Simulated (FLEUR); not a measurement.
# Cu2Se: 7 runs along one coordinate

System: Cu2Se (3 atoms in the cell).
Method: Kohn-Sham DFT of a periodic cell, PBE, all-electron, no spin polarisation (FLEUR MaX-R8.1 (later development tree)).

The 7 runs differ only in the geometry, by an even scaling of the cell at fixed fractional positions. The structure derives from an entry of the Crystallography Open Database.

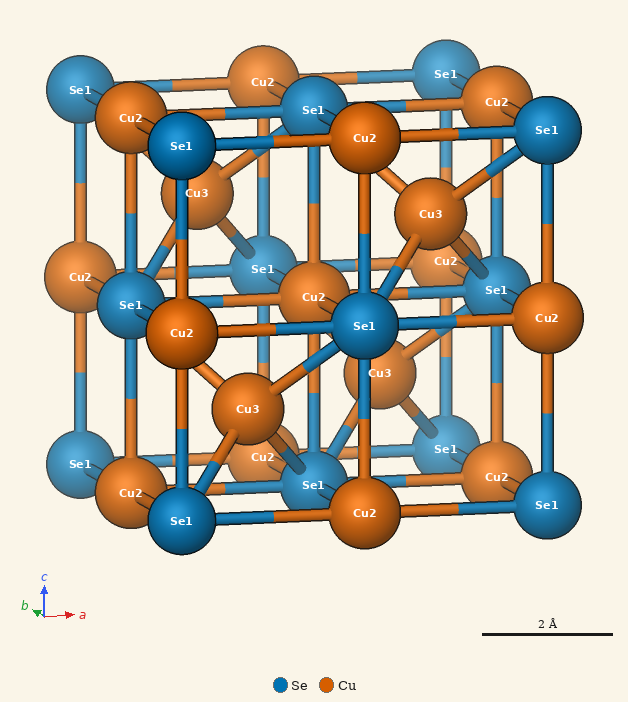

Figure 1. The structure of run 4 (ball-and-stick view of the cell 4 times as large as that of the calculation, set on its symmetry axes, seen slightly off an axis; atoms are numbered from 1 in the order of the input).

## Input of run 4
```
<?xml version="1.0" encoding="UTF-8" standalone="no"?>
<fleurInput fleurInputVersion="0.39">
   <comment>
      Cu2Se                                                                                               
   </comment>
   <calculationSetup>
      <cutoffs Kmax="4.0" Gmax="12.4" GmaxXC="12.4" numbands="0"/>
      <scfLoop itmax="60" minDistance="0.00001" maxIterBroyd="15" imix="Anderson" alpha="0.05" precondParam="0.0" spinf="2.0" sdNocoIR="T"/>
      <coreElectrons ctail="T" frcor="F" kcrel="0" coretail_lmax="0"/>
      <xcFunctional name="pbe" relativisticCorrections="F"/>
      <magnetism jspins="1"/>
      <soc l_soc="F" theta="0.0" phi="0.0" spav="F"/>
      <expertModes spex="0" secvar="F"/>
      <geometryOptimization l_f="T" forcealpha="1.0" forcemix="BFGS" epsdisp="0.0005" epsforce="0.0002"/>
      <ldaU l_linMix="F" mixParam="0.05" spinf="1.0"/>
   </calculationSetup>
   <cell>
      <bzIntegration valenceElectrons="54.0" mode="hist" fermiSmearingEnergy="0.00183747">
         <kPointListSelection listName="default-1"/>
         <!-- k-points included here -->
         <xi:include xmlns:xi="http://www.w3.org/2001/XInclude" href="kpts.xml"> </xi:include>
      </bzIntegration>
      <!-- symmetry operations included here -->
      <xi:include xmlns:xi="http://www.w3.org/2001/XInclude" href="sym.xml"> </xi:include>
      <bulkLattice scale="1.0">
         <bravaisMatrix>
            <row-1>    0.0000000000000000     5.5180002838319995     5.5180002838319995</row-1>
            <row-2>    5.5180002838319995     0.0000000000000000     5.5180002838319995</row-2>
            <row-3>    5.5180002838319995     5.5180002838319995     0.0000000000000000</row-3>
         </bravaisMatrix>
      </bulkLattice>
   </cell>
   <atomSpecies>
      <species name="Selenium (Se)" element="Se" atomicNumber="34">
         <mtSphere radius="2.15" gridPoints="731" logIncrement="0.017"/>
         <atomicCutoffs lmax="9" lnonsphr="7"/>
         <electronConfig flipSpins="F">
            <coreConfig>(1s1/2) (2s1/2) (2p1/2) (2p3/2) (3s1/2) (3p1/2) (3p3/2)</coreConfig>
            <valenceConfig>(3d3/2) (3d5/2) (4s1/2) (4p1/2) (4p3/2)</valenceConfig>
            <stateOccupation state="(4p1/2)" spinUp="0.666667" spinDown="0.666667"/>
            <stateOccupation state="(4p3/2)" spinUp="1.333333" spinDown="1.333333"/>
         </electronConfig>
         <energyParameters s="4" p="4" d="4" f="4"/>
         <lo type="SCLO" l="2" n="3" eDeriv="0"/>
         <lo type="SCLO" l="0" n="4" eDeriv="2"/>
         <lo type="SCLO" l="1" n="4" eDeriv="2"/>
         <lo type="SCLO" l="3" n="4" eDeriv="2"/>
      </species>
      <species name="Copper (Cu)" element="Cu" atomicNumber="29">
         <mtSphere radius="2.15" gridPoints="731" logIncrement="0.017"/>
         <atomicCutoffs lmax="9" lnonsphr="7"/>
         <electronConfig flipSpins="F">
            <coreConfig>(1s1/2) (2s1/2) (2p1/2) (2p3/2)</coreConfig>
            <valenceConfig>(3s1/2) (3p1/2) (3p3/2) (4s1/2) (3d3/2) (3d5/2)</valenceConfig>
            <stateOccupation state="(4s1/2)" spinUp="0.500000" spinDown="0.500000"/>
         </electronConfig>
         <energyParameters s="4" p="4" d="3" f="4"/>
         <lo type="SCLO" l="0" n="3" eDeriv="0"/>
         <lo type="SCLO" l="1" n="3" eDeriv="0"/>
         <lo type="SCLO" l="1" n="3" eDeriv="1"/>
         <lo type="SCLO" l="2" n="3" eDeriv="2"/>
         <lo type="SCLO" l="3" n="4" eDeriv="2"/>
      </species>
   </atomSpecies>
   <atomGroups>
      <atomGroup species="Selenium (Se)">
         <relPos label="                   1">.0000000000 .0000000000 .0000000000</relPos>
         <force calculate="T" relaxXYZ="TTT"/>
      </atomGroup>
      <atomGroup species="Copper (Cu)">
         <relPos label="                   2">1.000/2.000 1.000/2.000 1.000/2.000</relPos>
         <force calculate="T" relaxXYZ="TTT"/>
      </atomGroup>
      <atomGroup species="Copper (Cu)">
         <relPos label="                   3">-1.000/4.000 -1.000/4.000 -1.000/4.000</relPos>
         <force calculate="T" relaxXYZ="TTT"/>
      </atomGroup>
   </atomGroups>
   <output dos="F" band="F" slice="F">
      <checks vchk="F" cdinf="F"/>
      <bandDOS minEnergy="-.5*Htr" maxEnergy="0.5*Htr" sigma="0.015" storeEVData="T"/>
      <vacuumDOS vacdos="F" integ="F" star="F" nstars="0" locx1="0.0" locy1="0.0" locx2="0.0" locy2="0.0" nstm="0" tworkf="0.0"/>
      <unfoldingBand unfoldBand="F" supercellX="1" supercellY="1" supercellZ="1"/>
      <plotting iplot="0" polar="F">
         <plot TwoD="T" vec1="  1.0  0.0  0.0" vec2="  0.0  1.0  0.0" vec3="  0.0  0.0  1.0" zero="  0.0  0.0  0.0" file="plot"/>
      </plotting>
      <chargeDensitySlicing numkpt="0" minEigenval="0.0" maxEigenval="0.0" nnne="0" pallst="F"/>
      <specialOutput eonly="F"/>
      <moessbauerParams electricFieldGradient="T" isomerShift="T" coreHyperfine="T" valenceHyperfine="T"/>
      <magneticCircularDichroism mcd="F" energyLo="-10.0" energyUp="0.0"/>
   </output>
  <!-- We include the file relax.xml here to enable relaxations (see documentation) -->
  <xi:include xmlns:xi="http://www.w3.org/2001/XInclude" href="relax.xml"> <xi:fallback/> </xi:include>
</fleurInput>
```

Command:
```bash
inpgen -f crystal.txt -profile fastHighL; fleur_MPI
```

Run 3 has the same physical settings and fractional positions; its lattice vectors (Å) are:
```
   0.000000    2.900402    2.900402
   2.900402    0.000000    2.900402
   2.900402    2.900402    0.000000
```

## Results, with one run withheld

```csv
run,volume per atom (Å³),"free energy per atom, from the lowest run given (meV)"
1,15.602,6.37
2,15.934,0.51
3,16.266,?
4,16.598,0.00
5,16.930,5.61
6,17.262,13.63
7,17.594,23.91
```

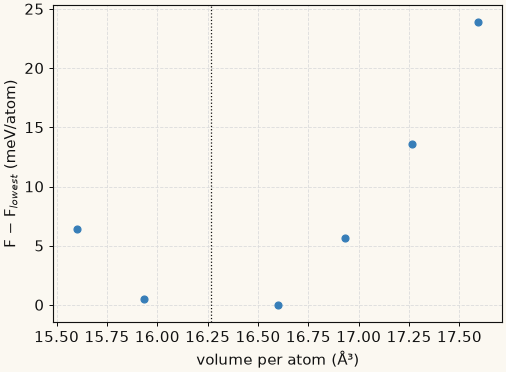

Figure 2. Free energy per atom of the runs given; the dotted line marks run 3.

Estimate the energy of run 3 from the others.

A cubic polynomial in V^(−2/3) (the Birch–Murnaghan form), fitted to the 6 runs given, misses them by at most 0.32 meV per atom. With x = V^(−2/3) − 0.15350 Å⁻², it reads F = 0.65274 − 1902.1 x + 4.024e+05 x² + 2.1428e+06 x³ (meV per atom). At run 3 it gives −1.57 meV per atom, and the run itself gives −2.20. The fit has its minimum at 16.258 Å³ per atom, where V d²F/dV² gives 88.8 GPa: the bulk modulus at this level, since symmetry fixes the shape and the positions.

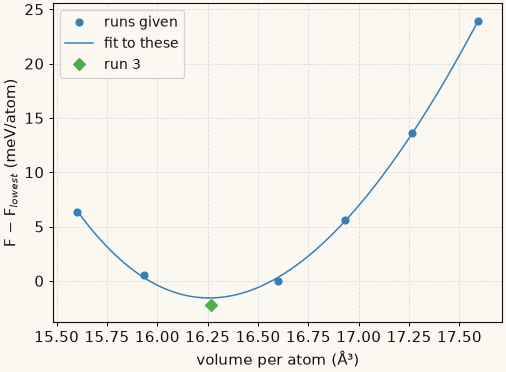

Figure 3. The fit and the withheld run.

## Output (run 3)
```
Welcome to FLEUR        (www.flapw.de)
      MaX-Release 8.1          (www.max-centre.eu)

 ========== k-point set info ==========
 Selected k-point list: default-1
 k-point list type: mesh
 8 x 8 x 8
 Number of k points: 29

 ------------Calculation Setup---------------------------
 Number of MPI-tasks      :            1
 Number of PE/node        :            1
 Number of OMP-threads    :            1
 Most efficient MPI parallelization for:
           1          29
 Additional eigenvalue parallelization possible
 Number of basis functions:          468
 Approximate size of matrices (H+S) per k-point:         0.007 GB
 --------------------------------------------------------

 Iteration:     1   Distance:      21.66384144 me/bohr^3

 Iteration:     2   Distance:      14.08727612 me/bohr^3

 Iteration:     3   Distance:       5.11821413 me/bohr^3

 Iteration:     4   Distance:       4.66343756 me/bohr^3

 Iteration:     5   Distance:       4.24350631 me/bohr^3

 Iteration:     6   Distance:       1.26195351 me/bohr^3

 Iteration:     7   Distance:       2.26450609 me/bohr^3

 Iteration:     8   Distance:       0.48871701 me/bohr^3

 Iteration:     9   Distance:       0.38839885 me/bohr^3

 Iteration:    10   Distance:       0.24668748 me/bohr^3

 Iteration:    11   Distance:       0.06020487 me/bohr^3

 Iteration:    12   Distance:       0.02619765 me/bohr^3

 Iteration:    13   Distance:       0.00301955 me/bohr^3

 Iteration:    14   Distance:       0.00237473 me/bohr^3

 Iteration:    15   Distance:       0.00028621 me/bohr^3

 Iteration:    16   Distance:       0.00021795 me/bohr^3

 Iteration:    17   Distance:       0.00011569 me/bohr^3

 Iteration:    18   Distance:       0.00003860 me/bohr^3

 Iteration:    19   Distance:       0.00001995 me/bohr^3

 Iteration:    20   Distance:       0.00001501 me/bohr^3

 Iteration:    21   Distance:       0.00000488 me/bohr^3

 ********************************************************************
 Run finished successfully
 Stop message:
   all done
 ********************************************************************
```

Wall time of the runs with 3 atoms in the input: PBE equation of state (6 runs), 77 to 91 s each; PBE single point, 2.2 min. They ran on one thread of Arm Neoverse V1. Each time covers all that its run computed. The hosts were shared with other jobs.
